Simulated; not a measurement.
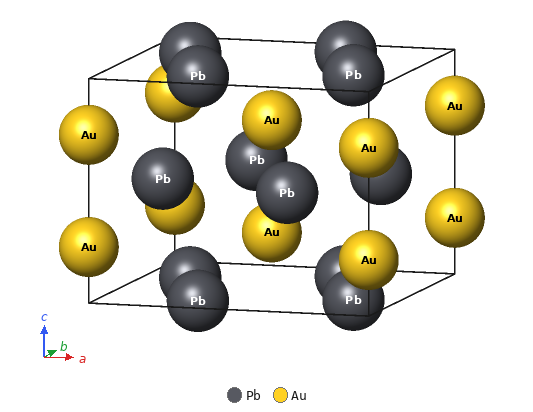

The image is a spheres-only drawing of a crystal, viewed slightly off an axis. Atoms at the boundary of the conventional unit cell (the box) are drawn once for each face, edge or corner they touch. Cell: a = 7.40 Å, b = 7.40 Å, c = 5.74 Å, α = 90.00°, β = 90.00°, γ = 90.00°.

Source of the structure: a structure as deposited in the Crystallography Open Database. Earlier steps of the study may have refined or changed the cell and positions. It was run through an electronic-structure code as a DFT input.

### What is this?

Its composition is Pb2Au. The space group is I4/mcm (No. 140); the lattice is body-centred tetragonal. The cell has 12 atoms, namely 8 Pb, 4 Au. Each Pb atom is coordinated by four Au and three Pb (about 3.1 Å to Au, 3.3 to 3.4 Å to Pb). Around each Au lie eight Pb and two Au (about 3.1 Å to Pb, 2.9 Å to Au).

Setup: DFT r2SCAN, scalar-relativistic, plane waves, PAW; a kinetic-energy cutoff of 500 eV, k-points about 0.17 Å⁻¹ apart, Gaussian smearing of 0.1 eV, no spin polarisation.

### How large a gap does the method give, if there is one?

A metal: bands cross the Fermi level.

### List the Bader charges.

Pb +0.29 e; Au -0.58 e.

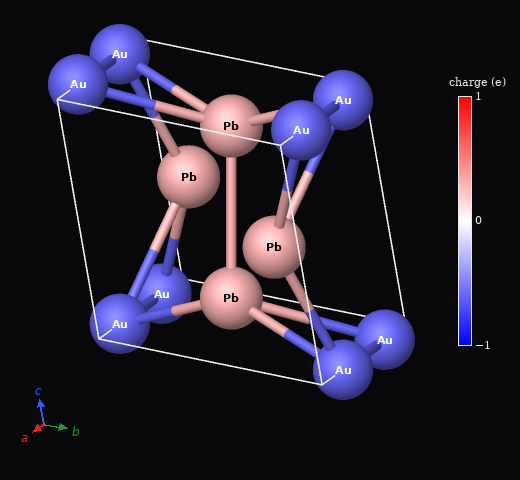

The atoms coloured by those charges. The run's cell of 6 atoms is drawn in a reduced setting, so axes and origin can differ from the first picture.

### Is the structure relaxed at this level of theory?

Yes. All forces vanish to within 0.01 eV/Å. The pressure is 0.0 GPa, close to zero.

Time and hardware: a run of the r2SCAN single point behind this (6 atoms in its input) took 8.2 min of wall time on one thread of Intel Xeon at 2.5 GHz (Skylake/Cascade Lake), with a peak memory of 1.6 GiB. Launch command: `dft run input.yaml --threads 1 --pin off --max-ram 2560MiB --backend cpu --events-out ev --progress --plain --runs-dir out`. The host was shared, and the program was a development build.
